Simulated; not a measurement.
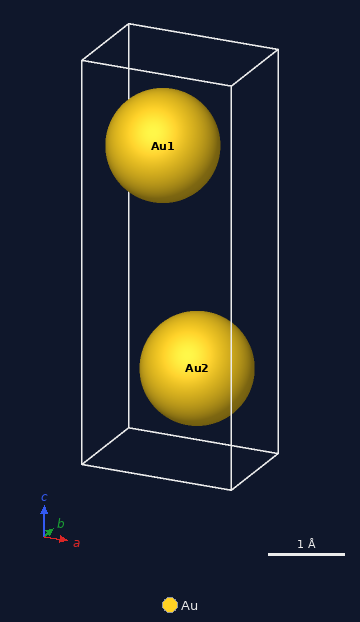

**Figure 1.** The input geometry (spheres-only view of the cell of the calculation, seen slightly off an axis; atoms are numbered from 1 in the order of the input). An atom can appear more than once, as a periodic image.

**Single-point calculation, with input and output: Au**

The run: single-point calculation of Au (2 atoms in the cell). Method and program: DFT PBEsol, scalar-relativistic, plane waves, PAW, no spin polarisation.

The structure derives from an entry of the Crystallography Open Database. It belongs to a series of runs on one base structure; here: ratio of the length along z to the lengths across it x 1.2, volume and fractional coordinates fixed. Figures and captions count atoms from 1; the log counts them from 0 in places.

### Log
```
Engine: dft, x86_64-unknown-linux-gnu
Pseudopotentials: kind: paw
Pseudopotential: Au, paw, valence charge 19, recommended cutoff 420 eV (normal), Au.paw
Functional definition: PBEsol
  exchange = pbesol_x
  correlation = pbesol_c
Crystal: 2 atoms, lattice volume = 34.058 Å³
Basis set: ecut = 420 eV, 673 PW (Γ), exchange–correlation on 40×40×80 points (8 copies of the dense FFT grid, shifted against one another)
Bands: 23, of which v1, the nominal top of the filled ones, is band 19 counted from 1 (18 counted from 0)
Symmetry: 24 space group operations
Space group: P63/mmc (ITA 194), of the structure as read, at distance tolerance 3.2e-5 Å
k-points: 488 of 8064
Non-local potential: Au, projectors of the file, l = 0: 3, l = 1: 2, l = 2: 2, l = 3: 1
PAW form: soft (Blöchl's): semilocal exchange-correlation on the pseudo side does not see the compensation charge
PAW frozen core: Au, regenerated for the run's functional, and the local potential with it (the file was generated under x = pbe(κ = 0.804, μ = 0.2195149727645171), c = pbe(β = 0.06672455060314922))
PAW one-centre angular grid: Au, 590 points (default); XC on 64 Gauss nodes
Initial density: superposition of atomic densities (neutral atoms: chi_scale 0, normalization atom), corrected by the library's trained network
Initial wavefunctions: pseudopotential atomic-orbital guess
Functional: x = pbesol(κ = 0.804, μ = 0.12345679012345678), c = pbesol(β = 0.046)
SCF iter   1: F=—  HF=-26013.925403 eV  |F-HF|=—  |Δ(HF+E_count)|=         —  Δρ=7.49e-3  dr2=1.82e-2  ethr=1.77e-3  ⟨swp⟩=4.4  Hψ=41391  notcnv=0
preconditioner: auto → Kerker (q_TF=auto, 2.779 Å⁻¹)  [metal: Δε(μ)=0.021 eV  Ē_g=11.163 eV  σ=0.150 eV  W_gap=0.08  n_scr=10 (ndim 8)  ℏωp=29.8 eV  f_vac=0.000  D(μ)=0.68/eV (n_scr^D=2)]
SCF iter   2: F=—  HF=-26013.921984 eV  |F-HF|=—  |Δ(HF+E_count)|=   3.42e-3  Δρ=3.33e-3  dr2=3.42e-3  ethr=4.78e-5  ⟨swp⟩=2.0  Hψ=20496  notcnv=0
SCF iter   3: F=—  HF=-26013.921022 eV  |F-HF|=—  |Δ(HF+E_count)|=   9.63e-4  Δρ=7.85e-4  dr2=1.34e-4  ethr=8.99e-6  ⟨swp⟩=2.0  Hψ=15116  notcnv=0
SCF iter   4: F=—  HF=-26013.921037 eV  |F-HF|=—  |Δ(HF+E_count)|=   1.56e-5  Δρ=1.57e-4  dr2=5.59e-6  ethr=3.51e-7  ⟨swp⟩=2.6  Hψ=19262  notcnv=0
SCF iter   5: F=—  HF=-26013.921038 eV  |F-HF|=—  |Δ(HF+E_count)|=   9.24e-7  Δρ=3.52e-5  dr2=5.12e-7  ethr=1.47e-8  ⟨swp⟩=2.2  Hψ=17492  notcnv=0
SCF iter   6: F=-26013.921038 eV  HF=-26013.921038 eV  |F-HF|=2.58e-9  |Δ(HF+E_count)|=   9.22e-8  Δρ=6.74e-6  dr2=1.38e-8  ethr=2.63e-10  ⟨swp⟩=8.9  Hψ=71689  notcnv=0
SCF 1 converged in 6 iterations: F = -26013.921038 eV  dr2 = 1.38e-8
  greatest PAW one-centre occupation: 1.001 electrons in one spin orbital (limit 2), on the Au atom at site 1 (counted from 0), in its partial waves of l = 0
```

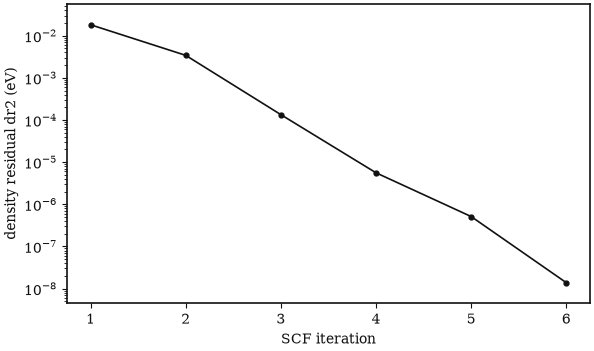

**Figure 2.** Convergence of the self-consistent field: density residual dr2 against the SCF iteration. The residual falls at every step.

```
SCF converged after 6 iterations
Free energy (F): -26013.921038 eV
Harris-Foulkes:  -26013.921038 eV  (|F-HF|=2.58e-9)
Internal energy: -26013.913401 eV  (E = F + TS)
E sigma→0 (E₀):  -26013.917219 eV
Entropy (-TS):   -0.007637 eV (-3.819 meV/atom)
Fermi energy:    20.444621 eV
--- Per-component energies (eV) ---
  E_band       = -424.175490
  E_kinetic    = 1211.678414
  E_local      = -3492.732498  (includes V_loc(G=0)·N_el)
  E_nonlocal   = 154.568548
  E_hartree    = 1490.028236
  E_xc         = -454.245927
  E_vxc        = -550.654106  (∫ρ·V_xc dr)
  E_paw        = -19131.310980  (= ΣΔE_a)
  E_vpaw       = -727.093303  (= ΣTr[D̂ρ^β])
  E_aug_tail   = 0.002729  (compensation charges beyond the density's cutoff)
  E_ewald      = -5792.520882
  E_core_change = 0.618958  (= ΣΔE_core)
  E_smearing   = -0.007637  (= −TS)
  E_closure    = 0.000000  (closes the sum)
  Σ components = -26013.921038   (vs F -26013.921038, Δ=0.00e0)
--- Forces (eV/Å), atoms counted from 1 ---
  atom   1  Au     0.00000000     0.00000000     0.00000000
  atom   2  Au    -0.00000000     0.00000000     0.00000000
  max |Σ_I F_I| component: 4.63e-18 eV/Å
--- Stress (GPa, compression-positive) ---
       16.582760      -0.000000       0.000000
       -0.000000      16.582760       0.000000
        0.000000       0.000000      -5.756481
  P = ⅓ Tr σ = 9.1363 GPa (91.363 kbar)
--- Band table (eV; the first three rows and the last of 488) ---
  k-point 0: bands = ["-85.1274", "-85.1241", "-36.4752", "-36.4137", "-36.4137", "-36.4060", "-36.4060", "-36.3783", "10.4148", "12.1463", "14.6473", "15.6580", "15.6580", "15.7935", "15.7935", "17.7144", "17.7144", "18.2854", "18.3488", "18.3488", "21.0425", "32.4240", "35.9439"]
  k-point 1: bands = ["-85.1274", "-85.1242", "-36.4740", "-36.4136", "-36.4136", "-36.4060", "-36.4060", "-36.3796", "10.4422", "12.1360", "14.6520", "15.6584", "15.6584", "15.7906", "15.7906", "17.7238", "17.7238", "18.0378", "18.3424", "18.3424", "21.3574", "32.2852", "35.9731"]
  k-point 2: bands = ["-85.1272", "-85.1243", "-36.4704", "-36.4133", "-36.4133", "-36.4063", "-36.4063", "-36.3832", "10.5231", "12.1035", "14.6674", "15.6597", "15.6597", "15.7822", "15.7822", "17.5001", "17.7516", "17.7516", "18.3230", "18.3230", "22.0972", "31.8852", "36.0378"]
  k-point 487: bands = ["-85.1001", "-85.1001", "-36.6710", "-36.6710", "-36.6692", "-36.6692", "-36.3738", "-36.3738", "14.8904", "14.8904", "15.0989", "15.0989", "15.5504", "15.5504", "16.2731", "16.2731", "18.1153", "18.1153", "25.3726", "25.3726", "26.1165", "26.1165", "27.6853"]
```

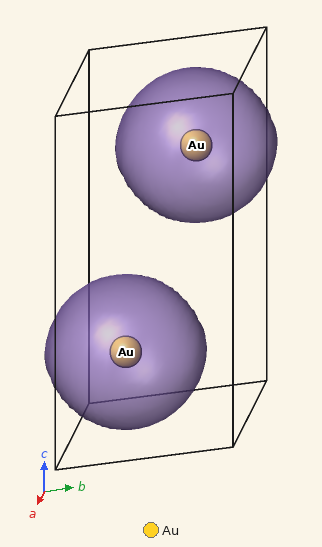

**Figure 3.** Isosurface of the valence pseudo-density at 0.5 e/Å³ (purple), seen at an oblique angle. Sticks mark near contacts. The outline is the cell set on symmetry axes. At this value the density breaks into separate islands; it holds about 85 % of the electrons treated as valence (semicore included). It is pinched off along the Au–Au (2.70 Å) contacts. On the grid the lowest density along these lines, outside the cores, is 0.41 e/Å³ (Au–Au, 2.70 Å). In a PAW calculation such maps are meaningful between the atoms, not at the nuclei.

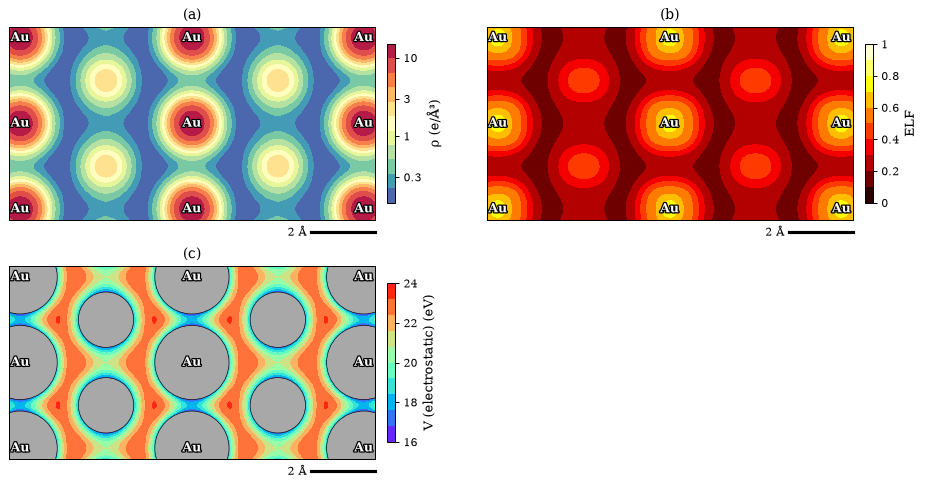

**Figure 4.** (a) valence pseudo-density; (b) ELF; (c) electrostatic potential energy of an electron on the (11̄0) plane of the conventional cell. Grey discs, where drawn, cover atomic cores. Au–Au (2.70 Å): ρ at the midpoint is about 0.41 e/Å³; the ELF is about 0.25 at the midpoint (no localised pair between them). Away from the nuclei the density in this plane falls to 0.14 e/Å³ at its lowest. The strong features right at Au lie inside the PAW spheres (semicore, d or f shells) and say nothing about bonding. Outside the cores the potential energy rises away from the atoms and is highest about 1.7 Å from the nearest atoms; outside the discs it spans about 7 eV, and its zero is arbitrary.

This output came from the following input.

### The input
```yaml
crystal:
  lattice:
    - [2.6962471329, 0.0, 0.0]
    - [-1.3481235664, 2.3350185119, 0.0]
    - [0.0, 0.0, 5.4097277922]
  atoms:
    - { symbol: Au, position: [0.3333333333, 0.6666666667, 0.75] }
    - { symbol: Au, position: [0.6666666667, 0.3333333333, 0.25] }
basis:
  ecutwfc: 420
kpoints:
  mp_grid: { grid: [24, 24, 14] }
hamiltonian:
  xc: pbesol
scf:
  occupations: { method: gaussian, width: 0.15 }
output:
  forces: true
  stress: true
  eigenvalues: true
  write_density: true
  write_potential: true
  elf: true
  volumetric_format: npy
```

Run as:
```bash
dft run input.yaml --threads 1 --pin off --max-ram 2560MiB --backend cpu --events-out ev --progress --plain --runs-dir out
```

### Key numbers

| quantity | value |
| --- | --- |
| outcome | converged |
| space group (tolerance 0.01 Å) | P6₃/mmc (194) |
| electrons treated | 38 |
| free energy | −26013.9210 eV |
| Fermi energy | 20.445 eV |
| gap on the k-point mesh | none (metallic) |
| pressure | 9.14 GPa |
| largest force (length of the vector) | under 0.001 eV/Å |
| hardware | 1 thread of Intel Xeon (Granite Rapids), 192 GiB of memory available, shared host |
| wall time | 9.6 s |
| peak memory | 0.56 GiB |

### Notes

Spin–orbit coupling is left out, which matters for Au.
